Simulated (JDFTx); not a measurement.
Geometry relaxation of TaRu (part 1 of 2)

- system: TaRu (Pm-3m, 2 atoms in the cell)
- method: Kohn-Sham DFT of a periodic cell, TPSS, SG15-PBE-1.2, no spin polarisation (JDFTx 1.7.0 (patched build))

The structure derives from an entry of the Crystallography Open Database.

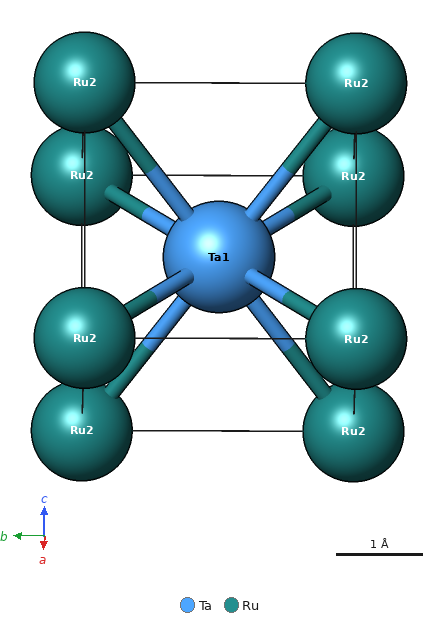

**Figure 1.** The input geometry (ball-and-stick view of the cell of the calculation, seen at an oblique angle; atoms are numbered from 1 in the order of the input). An atom can appear more than once, as a periodic image.

Input file:
```
lattice \
    6.0225571592     0.0000000000     0.0000000000 \
    0.0000000000     6.0225571592     0.0000000000 \
    0.0000000000     0.0000000000     6.0225571592
coords-type Lattice
ion Ta     0.5000000000     0.5000000000     0.5000000000 1
ion Ru     0.0000000000     0.0000000000     0.0000000000 1

ion-species pseudo/Ta.upf
ion-species pseudo/Ru.upf
elec-cutoff 40 320
elec-ex-corr mgga-TPSS
kpoint-folding 2 2 2
elec-smearing Fermi 0.0018374661
elec-n-bands 29
electronic-SCF nIterations 100 energyDiffThreshold 1e-09
electronic-minimize nIterations 30 energyDiffThreshold 1e-7
forces-output-coords Cartesian
lattice-minimize nIterations 40 energyDiffThreshold 1e-6

dump-name run.$VAR
dump End Ecomponents EigStats BandEigs Kpoints Forces Stress
```

Machine: 1 thread of Intel Xeon (Granite Rapids), 32 GiB of memory available, shared host.

Launched with:
```bash
jdftx -c 1 -i TaRu.in -o TaRu.out
```

What the program printed:
```
*************** JDFTx 1.7.0 (patched build) ***************

Input parsed successfully to the following command list (including defaults):
[... the input with its defaults ...]

---------- Setting up symmetries ----------

Found 48 point-group symmetries of the bravais lattice
Found 48 space-group symmetries with basis
Applied RMS atom displacement 0 bohrs to make symmetries exact.

---------- Initializing the Grid ----------
R =
[      6.02256            0            0  ]
[            0      6.02256            0  ]
[            0            0      6.02256  ]
unit cell volume = 218.445
G =
[    1.04328          0          0  ]
[          0    1.04328          0  ]
[          0          0    1.04328  ]
Minimum fftbox size, Smin = [  52  52  52  ]
Chosen fftbox size, S = [  54  54  54  ]

---------- Initializing tighter grid for wavefunction operations ----------
R =
[      6.02256            0            0  ]
[            0      6.02256            0  ]
[            0            0      6.02256  ]
unit cell volume = 218.445
G =
[    1.04328          0          0  ]
[          0    1.04328          0  ]
[          0          0    1.04328  ]
Minimum fftbox size, Smin = [  36  36  36  ]
Chosen fftbox size, S = [  36  36  36  ]

---------- Exchange Correlation functional ----------
Initalized TPSS mGGA exchange.
Initalized TPSS mGGA correlation.

---------- Setting up pseudopotentials ----------
Width of ionic core gaussian charges (only for fluid interactions / plotting) set to 0

Reading pseudopotential file 'pseudo/Ta.upf':
  'Ta' pseudopotential, 'PBE' functional
  Generated using ONCVPSP code by D. R. Hamann
  27 valence electrons, 0 orbitals, 8 projectors, 602 radial grid points, with lMax = 3
  Core radius for overlap checks: 2.65 bohrs.

Reading pseudopotential file 'pseudo/Ru.upf':
  'Ru' pseudopotential, 'PBE' functional
  Generated using ONCVPSP code by D. R. Hamann
  16 valence electrons, 0 orbitals, 6 projectors, 602 radial grid points, with lMax = 2
  Core radius for overlap checks: 2.31 bohrs.

Initialized 2 species with 2 total atoms.

Folded 1 k-points by 2x2x2 to 8 k-points.

---------- Setting up k-points, bands, fillings ----------
Reduced to 4 k-points under symmetry.
Computing the number of bands and number of electrons
Calculating initial fillings.
nElectrons:  43.000000   nBands: 29   nStates: 4

----- Setting up reduced wavefunction bases (one per k-point) -----
average nbasis = 2655.875 , ideal nbasis = 2639.531

---------- Setting up ewald sum ----------
Optimum gaussian width for ewald sums = 2.140520 bohr.
Real space sum over 1331 unit cells with max indices [  5  5  5  ]
Reciprocal space sum over 2197 terms with max indices [  6  6  6  ]

---------- Allocating electronic variables ----------
Initializing wave functions:  (No orbitals for LCAO)  bandwidth-limited random numbers

--------- Lattice Minimization ---------

Setting the auxilliary hamiltonian equal to the subspace hamiltonian.

-------- Electronic minimization -----------
Will mix electronic and kinetic density at each iteration.
	FillingsUpdate:  mu: +2.300241682  nElectrons: 43.000000
	FillingsUpdate:  mu: +0.205393195  nElectrons: 43.000000
SCF: Cycle:  0   F: -309.986858944216408   dF: -6.524e+01   |Residual|: 2.144e+01   |deigs|: 3.274e+00
	FillingsUpdate:  mu: +0.094813882  nElectrons: 43.000000
SCF: Cycle:  1   F: -317.012026780373787   dF: -7.025e+00   |Residual|: 2.312e+01   |deigs|: 1.254e+00
	FillingsUpdate:  mu: -0.014803938  nElectrons: 43.000000
SCF: Cycle:  2   F: -303.733068077575638   dF: +1.328e+01   |Residual|: 3.543e+01   |deigs|: 7.247e-01
	FillingsUpdate:  mu: +1.991172414  nElectrons: 43.000000
SCF: Cycle:  3   F: -225.953096623756807   dF: +7.778e+01   |Residual|: 2.785e+01   |deigs|: 2.974e+00
	FillingsUpdate:  mu: +1.557953733  nElectrons: 43.000000
SCF: Cycle:  4   F: -286.440759376399001   dF: -6.049e+01   |Residual|: 1.833e+01   |deigs|: 3.848e-01
	FillingsUpdate:  mu: +1.407300146  nElectrons: 43.000000
SCF: Cycle:  5   F: -315.959265848032942   dF: -2.952e+01   |Residual|: 1.141e+01   |deigs|: 1.813e-01
	FillingsUpdate:  mu: +1.048711854  nElectrons: 43.000000
SCF: Cycle:  6   F: -334.321765641502566   dF: -1.836e+01   |Residual|: 4.980e+00   |deigs|: 4.958e-01
	FillingsUpdate:  mu: +0.937526259  nElectrons: 43.000000
SCF: Cycle:  7   F: -340.700322812726085   dF: -6.379e+00   |Residual|: 4.553e+00   |deigs|: 1.729e-01
	FillingsUpdate:  mu: +0.935690263  nElectrons: 43.000000
SCF: Cycle:  8   F: -341.265245535510758   dF: -5.649e-01   |Residual|: 6.184e+00   |deigs|: 7.442e-02
	FillingsUpdate:  mu: +0.930049756  nElectrons: 43.000000
SCF: Cycle:  9   F: -341.637093789351582   dF: -3.718e-01   |Residual|: 7.480e+00   |deigs|: 8.911e-02
	FillingsUpdate:  mu: +0.935426912  nElectrons: 43.000000
SCF: Cycle: 10   F: -341.555290155474779   dF: +8.180e-02   |Residual|: 7.948e+00   |deigs|: 1.893e-02
	FillingsUpdate:  mu: +0.900641997  nElectrons: 43.000000
SCF: Cycle: 11   F: -338.734919158419643   dF: +2.820e+00   |Residual|: 9.704e+00   |deigs|: 8.094e-02
	FillingsUpdate:  mu: +0.897244443  nElectrons: 43.000000
SCF: Cycle: 12   F: -330.466385147520441   dF: +8.269e+00   |Residual|: 1.282e+01   |deigs|: 1.139e-01
	FillingsUpdate:  mu: +0.910601789  nElectrons: 43.000000
SCF: Cycle: 13   F: -331.360469400696559   dF: -8.941e-01   |Residual|: 1.160e+01   |deigs|: 3.303e-02
	FillingsUpdate:  mu: +0.945264123  nElectrons: 43.000000
SCF: Cycle: 14   F: -336.733032269211151   dF: -5.373e+00   |Residual|: 7.646e+00   |deigs|: 1.231e-01
	FillingsUpdate:  mu: +0.992738988  nElectrons: 43.000000
SCF: Cycle: 15   F: -335.727810471097200   dF: +1.005e+00   |Residual|: 6.413e+00   |deigs|: 6.918e-02
	FillingsUpdate:  mu: +0.990875118  nElectrons: 43.000000
SCF: Cycle: 16   F: -336.956566484967937   dF: -1.229e+00   |Residual|: 7.471e+00   |deigs|: 2.444e-02
	FillingsUpdate:  mu: +0.993488251  nElectrons: 43.000000
SCF: Cycle: 17   F: -337.535801677747315   dF: -5.792e-01   |Residual|: 7.859e+00   |deigs|: 4.445e-03
	FillingsUpdate:  mu: +0.964910342  nElectrons: 43.000000
SCF: Cycle: 18   F: -331.778323107286610   dF: +5.757e+00   |Residual|: 1.183e+01   |deigs|: 1.040e-01
	FillingsUpdate:  mu: +1.023599694  nElectrons: 43.000000
SCF: Cycle: 19   F: -341.979550648469285   dF: -1.020e+01   |Residual|: 1.813e+00   |deigs|: 1.793e-01
	FillingsUpdate:  mu: +1.017393108  nElectrons: 43.000000
SCF: Cycle: 20   F: -342.277443822218402   dF: -2.979e-01   |Residual|: 6.013e-01   |deigs|: 7.170e-02
	FillingsUpdate:  mu: +1.024611085  nElectrons: 43.000000
SCF: Cycle: 21   F: -342.233588585367215   dF: +4.386e-02   |Residual|: 7.061e-01   |deigs|: 1.994e-02
	FillingsUpdate:  mu: +1.010697652  nElectrons: 43.000000
SCF: Cycle: 22   F: -342.354319086642022   dF: -1.207e-01   |Residual|: 3.807e-01   |deigs|: 2.278e-02
	FillingsUpdate:  mu: +1.013981274  nElectrons: 43.000000
SCF: Cycle: 23   F: -342.341337680167726   dF: +1.298e-02   |Residual|: 3.672e-01   |deigs|: 7.590e-03
	FillingsUpdate:  mu: +1.020110502  nElectrons: 43.000000
SCF: Cycle: 24   F: -342.356157801265169   dF: -1.482e-02   |Residual|: 2.676e-01   |deigs|: 1.345e-02
	FillingsUpdate:  mu: +1.018489487  nElectrons: 43.000000
SCF: Cycle: 25   F: -342.298134503023618   dF: +5.802e-02   |Residual|: 4.736e-01   |deigs|: 1.409e-02
	FillingsUpdate:  mu: +1.016883821  nElectrons: 43.000000
SCF: Cycle: 26   F: -342.383373281437002   dF: -8.524e-02   |Residual|: 2.506e-02   |deigs|: 5.754e-03
	FillingsUpdate:  mu: +1.017112628  nElectrons: 43.000000
SCF: Cycle: 27   F: -342.383403575922046   dF: -3.029e-05   |Residual|: 1.512e-02   |deigs|: 7.270e-04
	FillingsUpdate:  mu: +1.016824877  nElectrons: 43.000000
SCF: Cycle: 28   F: -342.383437898364377   dF: -3.432e-05   |Residual|: 4.211e-03   |deigs|: 7.238e-04
	FillingsUpdate:  mu: +1.016842709  nElectrons: 43.000000
SCF: Cycle: 29   F: -342.383389406198205   dF: +4.849e-05   |Residual|: 1.245e-02   |deigs|: 8.857e-05
	FillingsUpdate:  mu: +1.016893591  nElectrons: 43.000000
SCF: Cycle: 30   F: -342.383437018951042   dF: -4.761e-05   |Residual|: 4.418e-03   |deigs|: 2.545e-04
	FillingsUpdate:  mu: +1.016900458  nElectrons: 43.000000
SCF: Cycle: 31   F: -342.383445633949179   dF: -8.615e-06   |Residual|: 5.666e-04   |deigs|: 5.044e-05
	FillingsUpdate:  mu: +1.016899806  nElectrons: 43.000000
SCF: Cycle: 32   F: -342.383445704747317   dF: -7.080e-08   |Residual|: 3.008e-04   |deigs|: 2.437e-06
	FillingsUpdate:  mu: +1.016898982  nElectrons: 43.000000
SCF: Cycle: 33   F: -342.383445728666459   dF: -2.392e-08   |Residual|: 1.921e-04   |deigs|: 3.052e-06
	FillingsUpdate:  mu: +1.016897049  nElectrons: 43.000000
SCF: Cycle: 34   F: -342.383445727361902   dF: +1.305e-09   |Residual|: 1.327e-04   |deigs|: 6.347e-06
	FillingsUpdate:  mu: +1.016893379  nElectrons: 43.000000
SCF: Cycle: 35   F: -342.383445732178870   dF: -4.817e-09   |Residual|: 1.552e-04   |deigs|: 7.603e-06
	FillingsUpdate:  mu: +1.016895410  nElectrons: 43.000000
SCF: Cycle: 36   F: -342.383445731952520   dF: +2.264e-10   |Residual|: 4.801e-05   |deigs|: 5.099e-06
	FillingsUpdate:  mu: +1.016895576  nElectrons: 43.000000
SCF: Cycle: 37   F: -342.383445732095254   dF: -1.427e-10   |Residual|: 4.089e-05   |deigs|: 3.874e-07
	FillingsUpdate:  mu: +1.016895762  nElectrons: 43.000000
SCF: Cycle: 38   F: -342.383445732646521   dF: -5.513e-10   |Residual|: 5.018e-06   |deigs|: 4.612e-07
SCF: Converged (|Delta E|<1.000000e-09 for 2 iters).

Setting wave functions to eigenvectors of Hamiltonian
# Lattice vectors:
R =
[      6.02256            0            0  ]
[            0      6.02256            0  ]
[            0            0      6.02256  ]
unit cell volume = 218.445

# Strain tensor in Cartesian coordinates:
[            0            0            0  ]
[            0            0            0  ]
[            0            0            0  ]

# Stress tensor in Cartesian coordinates [Eh/a0^3]:
[  0.000192666            0            0  ]
[            0  0.000192666            0  ]
[            0            0  0.000192666  ]

# Ionic positions in lattice coordinates:
ion Ta   0.500000000000000   0.500000000000000   0.500000000000000 1
ion Ru   0.000000000000000   0.000000000000000   0.000000000000000 1

# Forces in Cartesian coordinates:
force Ta  -0.000000000000000  -0.000000000000000   0.000000000000000 1
force Ru  -0.000000000000000  -0.000000000000000  -0.000000000000000 1

# Energy components:
   Eewald =     -289.5456699871249384
       EH =       66.4181049346816081
     Eloc =     -169.3275363669498006
      Enl =      -49.7024566812544961
      Exc =      -30.0540057345858109
       KE =      129.8312918535042684
-------------------------------------
     Etot =     -342.3802719817291518
       TS =        0.0031737509173761
-------------------------------------
        F =     -342.3834457326465213

LatticeMinimize: Iter:   0  F: -342.383445732646521  |grad|_K:  1.210e-02

-------- Electronic minimization -----------
Will mix electronic and kinetic density at each iteration.
	FillingsUpdate:  mu: +1.016895762  nElectrons: 43.000000
	FillingsUpdate:  mu: +1.023031455  nElectrons: 43.000000
SCF: Cycle:  0   F: -342.383008967973751   dF: -1.961e-04   |Residual|: 1.673e-01   |deigs|: 2.989e-05
	FillingsUpdate:  mu: +1.021050838  nElectrons: 43.000000
SCF: Cycle:  1   F: -342.380610735053153   dF: +2.398e-03   |Residual|: 1.102e-01   |deigs|: 4.322e-03
	FillingsUpdate:  mu: +1.022994039  nElectrons: 43.000000
SCF: Cycle:  2   F: -342.301235545889313   dF: +7.938e-02   |Residual|: 4.634e-01   |deigs|: 6.756e-03
	FillingsUpdate:  mu: +1.020570456  nElectrons: 43.000000
SCF: Cycle:  3   F: -342.382896995720387   dF: -8.166e-02   |Residual|: 4.461e-02   |deigs|: 5.702e-03
	FillingsUpdate:  mu: +1.020891313  nElectrons: 43.000000
SCF: Cycle:  4   F: -342.383542981993060   dF: -6.460e-04   |Residual|: 1.079e-02   |deigs|: 6.307e-04
	FillingsUpdate:  mu: +1.020871684  nElectrons: 43.000000
SCF: Cycle:  5   F: -342.383582549985192   dF: -3.957e-05   |Residual|: 3.782e-03   |deigs|: 1.108e-04
	FillingsUpdate:  mu: +1.020783496  nElectrons: 43.000000
SCF: Cycle:  6   F: -342.383582881383404   dF: -3.314e-07   |Residual|: 2.130e-03   |deigs|: 1.956e-04
	FillingsUpdate:  mu: +1.020799751  nElectrons: 43.000000
SCF: Cycle:  7   F: -342.383583341197891   dF: -4.598e-07   |Residual|: 4.994e-04   |deigs|: 4.400e-05
	FillingsUpdate:  mu: +1.020807863  nElectrons: 43.000000
SCF: Cycle:  8   F: -342.383583353480162   dF: -1.228e-08   |Residual|: 4.846e-04   |deigs|: 1.942e-05
	FillingsUpdate:  mu: +1.020802072  nElectrons: 43.000000
SCF: Cycle:  9   F: -342.383583378120761   dF: -2.464e-08   |Residual|: 1.702e-04   |deigs|: 1.493e-05
	FillingsUpdate:  mu: +1.020801492  nElectrons: 43.000000
SCF: Cycle: 10   F: -342.383583378205003   dF: -8.424e-11   |Residual|: 8.704e-05   |deigs|: 1.580e-06
	FillingsUpdate:  mu: +1.020801085  nElectrons: 43.000000
SCF: Cycle: 11   F: -342.383583378722903   dF: -5.179e-10   |Residual|: 4.396e-06   |deigs|: 1.545e-06
SCF: Converged (|Delta E|<1.000000e-09 for 2 iters).

Setting wave functions to eigenvectors of Hamiltonian
# Lattice vectors:
R =
[      6.01557            0            0  ]
[            0      6.01557            0  ]
[            0            0      6.01557  ]
unit cell volume = 217.686
```
